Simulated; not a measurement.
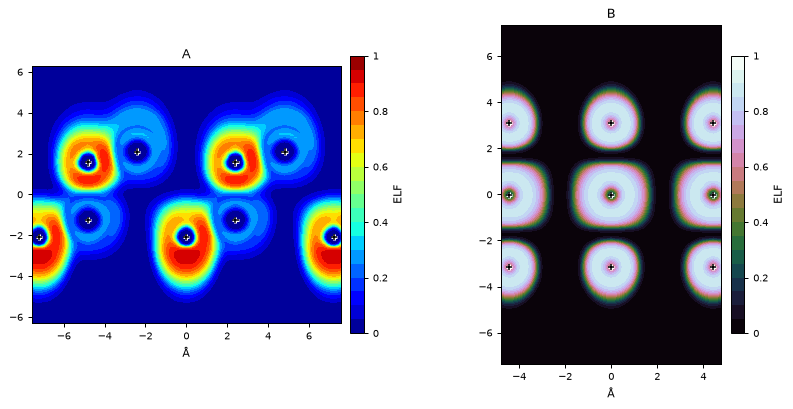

The ELF of 2 systems, each on a plane through atoms (crosses mark nuclei in the plane).

All numbers below come from an electronic-structure code, DFT PBE+D3(BJ), scalar-relativistic, plane waves, PAW.

System 1: KCl (slab), the (100) plane of the calculation cell, a cut from vacuum to vacuum. 

```xyz
24
Lattice="8.8578 0.0000 0.0000 0.0000 8.8578 0.0000 0.0000 0.0000 22.2634" Properties=species:S:1:pos:R:3 pbc="T T T"
K     2.2145    2.2145    7.9999
K     2.2145    6.6434    7.9999
K     6.6434    2.2145    7.9999
K     6.6434    6.6434    7.9999
Cl    4.4289    4.4289    7.9999
Cl    4.4289    0.0000    7.9999
Cl    0.0000    4.4289    7.9999
Cl    0.0000    0.0000    7.9999
K     4.4289    4.4289   11.1406
K     4.4289    0.0000   11.1406
K     0.0000    4.4289   11.1406
K     0.0000    0.0000   11.1406
Cl    6.6434    6.6434   11.1228
Cl    6.6434    2.2145   11.1228
Cl    2.2145    6.6434   11.1228
Cl    2.2145    2.2145   11.1228
K     6.6434    6.6434   14.2393
K     6.6434    2.2145   14.2393
K     2.2145    6.6434   14.2393
K     2.2145    2.2145   14.2393
Cl    0.0000    0.0000   14.2880
Cl    0.0000    4.4289   14.2880
Cl    4.4289    0.0000   14.2880
Cl    4.4289    4.4289   14.2880
```

System 2: InP (slab), the (110) plane of the calculation cell, a cut from vacuum to vacuum. Relaxed with some atoms held in place (force components of up to 0.4 eV/Å remain on those).

```
CELL_PARAMETERS angstrom
8.33479 0.00000 0.00000
-4.16740 7.21814 0.00000
0.00000 0.00000 20.25333
ATOMIC_POSITIONS crystal
P 0.50000 0.00000 0.39500
P 0.50000 0.50000 0.39500
P 0.00000 0.00000 0.39500
P 0.00000 0.50000 0.39500
In 0.16667 0.83333 0.43700
In 0.16667 0.33333 0.43700
In 0.66667 0.83333 0.43700
In 0.66667 0.33333 0.43700
P 0.66667 0.83333 0.57570
P 0.66667 0.33333 0.57570
P 0.16667 0.83333 0.57570
P 0.16667 0.33333 0.57570
In 0.33333 0.66667 0.60214
In 0.33333 0.16667 0.60214
In 0.83333 0.66667 0.60214
In 0.83333 0.16667 0.60214
```

Question: Which map belongs to which system?

Answer: Panel A is system 2, InP: the plane holds P and In. In–P (2.46 Å): the ELF peaks at about 0.90 in the valence shell of P, 0.8 Å from its nucleus, and is about 0.55 at the midpoint. Panel B is system 1, KCl: the plane holds K and Cl. K–Cl (3.12 Å): the ELF is about 0.10 at the midpoint: a closed-shell, largely ionic contact.

Timing: of two timed runs behind this (PBE+D3(BJ) relaxation; inputs of 16 to 24 atoms), the shorter needed 24 s of wall time and the longer 28 s, on 4 threads of Arm Neoverse V1. Launch command of the longer: `dft run input.yaml --threads 4 --pin off --max-ram 10240MiB --backend cpu --events-out ev --progress --plain --runs-dir out`. The hosts were shared, so the times are rough. The program was a development build.
